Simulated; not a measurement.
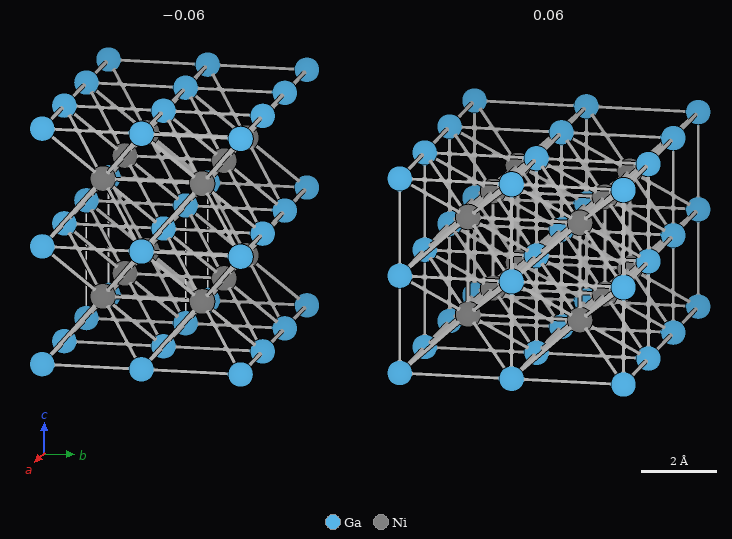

A crystal of GaNi (set up in Pm-3m), under biaxial strain in the a–b plane (c relaxed, atoms fixed by symmetry), with energies (extrapolated to zero smearing) counted from the relaxed crystal, which is the row at zero. The picture shows the first and the last member. Style: ball-and-stick. Shown: the cell of the calculation, repeated 3 × 2 × 2 with one cell outlined, slightly off an axis.

Computed with an electronic-structure code: DFT PBE, scalar-relativistic, plane waves, PAW. Set-up: plane-wave cutoff 420 eV; k-point mesh 14 × 14 × 14; occupations gaussian; smearing width 0.1 eV; no spin polarisation; force threshold 0.008 eV/Å.

| strain | energy (meV/atom) | a (Å) | c (Å) |
| --- | --- | --- | --- |
| −0.06 | 16.93 | 2.743 | 3.268 |
| −0.04 | 8.48 | 2.801 | 3.144 |
| −0.02 | 2.58 | 2.860 | 3.023 |
| 0.0 | 0.00 | 2.918 | 2.918 |
| 0.02 | ? | ? | ? |
| 0.04 | 11.68 | 3.035 | 2.756 |
| 0.06 | 28.52 | 3.093 | 2.698 |

Fill in the missing row.

A parabola through three neighbouring rows (0.0, 0.04, 0.06) gives, with Lagrange weights, (0.3333)(0.00) + (1.0000)(11.68) + (−0.3333)(28.52) = 2.17 meV/atom. The calculation gives 3.15 meV/atom (a = 2.976 Å, c = 2.830 Å). The estimate is 0.98 meV/atom too low. The miss is large: three rows don't fix the curve here, or the series isn't smooth. From the first member to the last: Ni–Ni 3.268 → 2.698 Å, Ga–Ga 3.268 → 2.698 Å, Ga–Ga 2.743 → 3.093 Å.

The whole series:

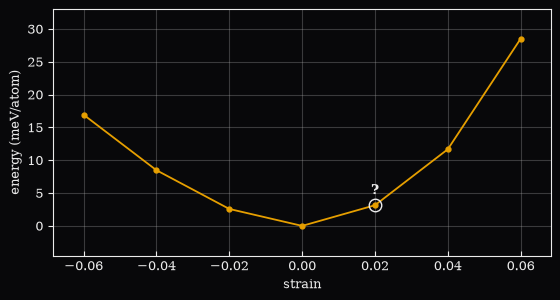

Wall times with 2 atoms in the input, where recorded: PBE single point, 2.1 s; PBE cell relaxation (6 runs), 25 to 42 s each. They ran on one thread (processor not recorded). The times give a sense of scale, and aren't a controlled comparison. The program was a development build.
